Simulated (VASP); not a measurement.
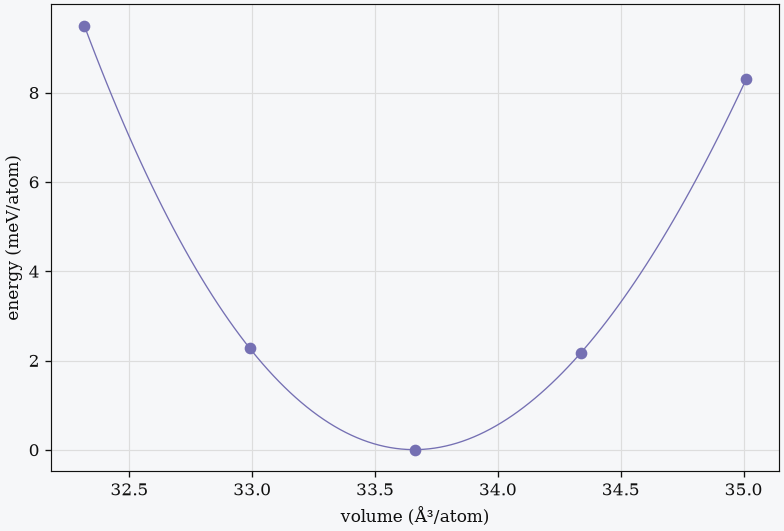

Plotted: energy against volume.

Calculation (VASP 6.6.1): plane-wave DFT, no spin polarisation; energies at scaled volumes of the given cell, shape and fractions fixed, counted from the fit's minimum, third-order Birch-Murnaghan fit. Level: PBE with D3(BJ).

Q: For which of these solids was it computed?
A. HfO₂, P4_2/nmc (No. 137)
B. Bi₂Te₃, R-3m (No. 166)
C. MgI₂, P-3m1 (No. 164)

A: B, Bi₂Te₃: energy from 0.00 meV/atom to 9.50 meV/atom, V0 33.66 Å³/atom, B0 52.7 GPa. The others give: HfO₂, energy from 0.02 meV/atom to 16.18 meV/atom, V0 11.02 Å³/atom, B0 253 GPa; MgI₂, energy from 0.00 meV/atom to 5.67 meV/atom, V0 33.49 Å³/atom, B0 32.2 GPa.

For Bi₂Te₃, limits of the calculation: spin-orbit coupling left out, heavy elements; shape and atomic fractions are frozen while scaling, which makes layered, chain and framework solids too stiff.

For HfO₂, limits of the calculation: shape and atomic fractions are frozen while scaling, which makes layered, chain and framework solids too stiff.

For MgI₂, limits of the calculation: shape and atomic fractions are frozen while scaling, which makes layered, chain and framework solids too stiff.

Time and hardware: 18 timed runs behind this (PBE+D3(BJ) equation of state; inputs of 3 to 6 atoms) needed 30 s to 19 min of wall time each (median 56 s), on 1 to 2 MPI ranks of AMD EPYC 9R45 (Zen 5) or Intel Xeon Platinum 8259CL (Skylake/Cascade Lake). Launch command of the longest: `mpirun -np 2 vasp_std > vasp.out`. The hosts were shared, so the times are rough.
